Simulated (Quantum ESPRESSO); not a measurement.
## A series of single points on Ni$_{3}$Pt

System: Ni$_{3}$Pt (Pm-3m, 4 atoms in the cell).
Method: Kohn-Sham DFT of a periodic cell, LDA, GBRV 1.5 LDA, spin-polarised (Quantum ESPRESSO 7.5).

The 7 runs differ only in the geometry, by an even scaling of the cell at fixed fractional positions. The structure derives from a Materials Project entry.

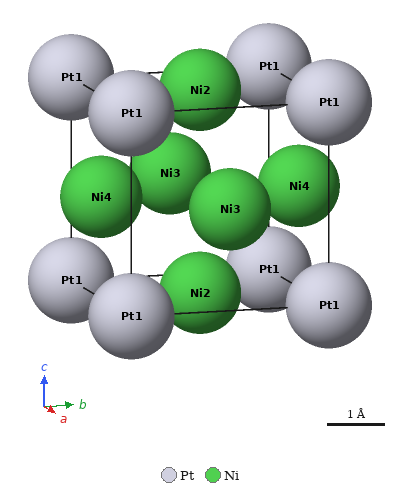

Figure 1. The structure of run 4 (spheres-only view of the cell of the calculation, seen slightly off an axis; atoms are numbered from 1 in the order of the input). An atom can appear more than once, as a periodic image.

## Input of run 4
```
&CONTROL
  calculation = 'scf'
  prefix = 'pwscf'
  outdir = './tmp'
  pseudo_dir = './pseudo'
  tstress = .true.
  disk_io = 'nowf'
/
&SYSTEM
  ibrav = 0
  nat = 4
  ntyp = 2
  ecutwfc = 45
  ecutrho = 360
  nbnd = 49
  occupations = 'smearing'
  smearing = 'fd'
  degauss = 0.00367493
  nspin = 2
  starting_magnetization(1) = 0
  starting_magnetization(2) = 0.0556
/
&ELECTRONS
  conv_thr = 8d-10
  electron_maxstep = 120
  mixing_beta = 0.3
/
ATOMIC_SPECIES
Pt   195.0840 pt_lda_v1.4.uspp.F.UPF
Ni    58.6934 ni_lda_v1.4.uspp.F.UPF
CELL_PARAMETERS angstrom
   3.6245667900    0.0000000000    0.0000000000
   0.0000000000    3.6245667900    0.0000000000
   0.0000000000    0.0000000000    3.6245667900
ATOMIC_POSITIONS crystal
Pt     0.0000000000    0.0000000000    0.0000000000
Ni     0.5000000000    0.5000000000    0.0000000000
Ni     0.0000000000    0.5000000000    0.5000000000
Ni     0.5000000000    0.0000000000    0.5000000000
K_POINTS automatic
7 7 7 0 0 0
```

Command:
```bash
OMP_NUM_THREADS=1 mpirun -n 2 pw.x -nk 2 -in pw.in > pw.out
```

Lattice vectors (Å) and fractional positions of run 4:
```
   3.624567    0.000000    0.000000
   0.000000    3.624567    0.000000
   0.000000    0.000000    3.624567
Pt  0.000000  0.000000  0.000000
Ni  0.500000  0.500000  0.000000
Ni  0.000000  0.500000  0.500000
Ni  0.500000  0.000000  0.500000
```

Run 5 differs from it as follows:
```diff
-   3.6245667900    0.0000000000    0.0000000000
-   0.0000000000    3.6245667900    0.0000000000
-   0.0000000000    0.0000000000    3.6245667900
+   3.6485712431    0.0000000000    0.0000000000
+   0.0000000000    3.6485712431    0.0000000000
+   0.0000000000    0.0000000000    3.6485712431
```

## Results, with one run withheld

```csv
run,volume per atom (Å³),"free energy per atom, from the lowest run given (meV)",pressure (GPa)
1,11.190,0.23,2.53
2,11.428,0.00,−3.02
3,11.666,7.58,−7.95
4,11.904,22.01,−12.26
5,12.143,?,?
6,12.381,68.33,−19.38
7,12.619,98.70,−22.25
```

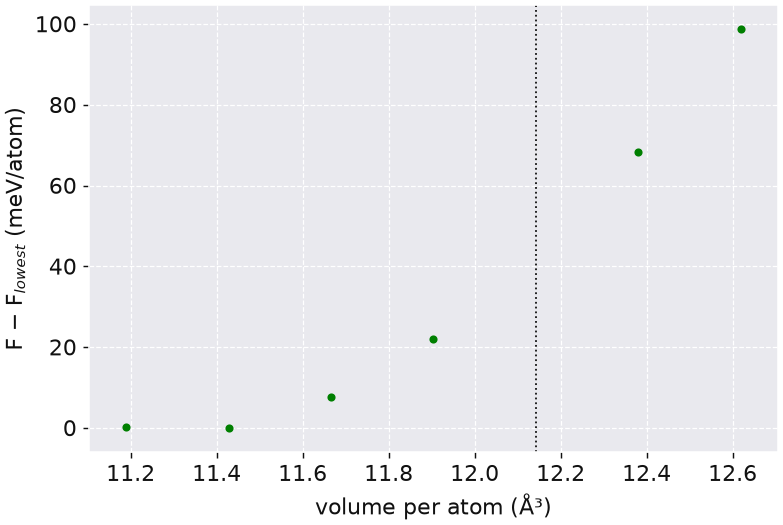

Figure 2. Free energy per atom of the runs given; the dotted line marks run 5.

What should run 5 give?

A cubic polynomial in V^(−2/3) (the Birch–Murnaghan form), fitted to the 6 runs given, misses them by at most 0.01 meV per atom. With x = V^(−2/3) − 0.19243 Å⁻², it reads F = 17.947 − 6248.3 x + 5.0756e+05 x² + 1.5839e+06 x³ (meV per atom). At run 5 it gives 42.57 meV per atom, and the run itself gives 42.53. The slope of the fit gives a pressure −dF/dV of −15.64 GPa there, and the run prints −16.06 GPa. The two needn't agree exactly: the fit is approximate, and the printed stress carries an error of its own. The fit has its minimum at 11.314 Å³ per atom, where V d²F/dV² gives 266 GPa: the bulk modulus at this level, since symmetry fixes the shape and the positions.

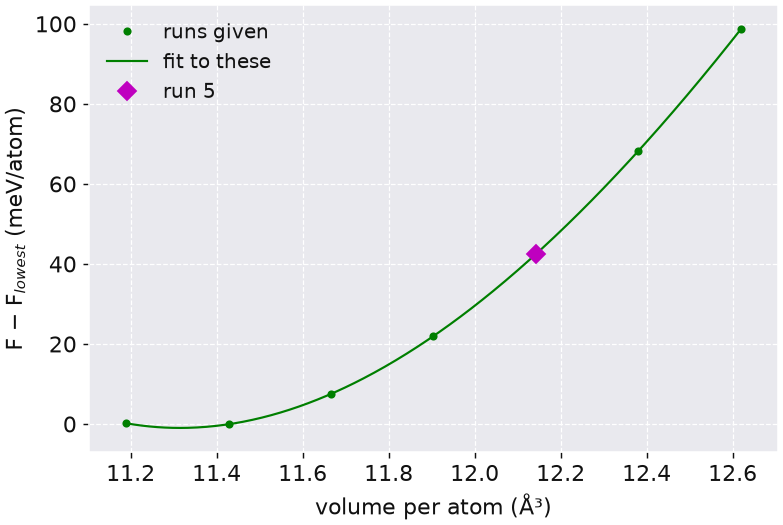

Figure 3. The fit and the withheld run.

## Some lines of the output (run 5)
```
[...]
     total energy              =   -1240.41094305 Ry
     total energy              =   -1240.41219819 Ry
     total energy              =   -1240.41254596 Ry
     total energy              =   -1240.41259316 Ry
     total energy              =   -1240.41259509 Ry
     total energy              =   -1240.41259480 Ry
     total energy              =   -1240.41259531 Ry
     total energy              =   -1240.41259559 Ry
     total energy              =   -1240.41259566 Ry
     the Fermi energy is    18.5188 ev
!    total energy              =   -1240.41259566 Ry
     The total energy is F=E-TS. E is the sum of the following terms:
     Computing stress (Cartesian axis) and pressure
          total   stress  (Ry/bohr**3)                   (kbar)     P=     -160.56
```

Notes on the run: negative rho. Spin–orbit coupling is left out, which matters for Pt.

Cost: 7 timed runs behind this (LDA single point; inputs of 4 atoms) took 71 to 80 s of wall time each (median 78 s), on 2 MPI ranks of AMD EPYC 7571. The hosts were shared, so the times are rough.
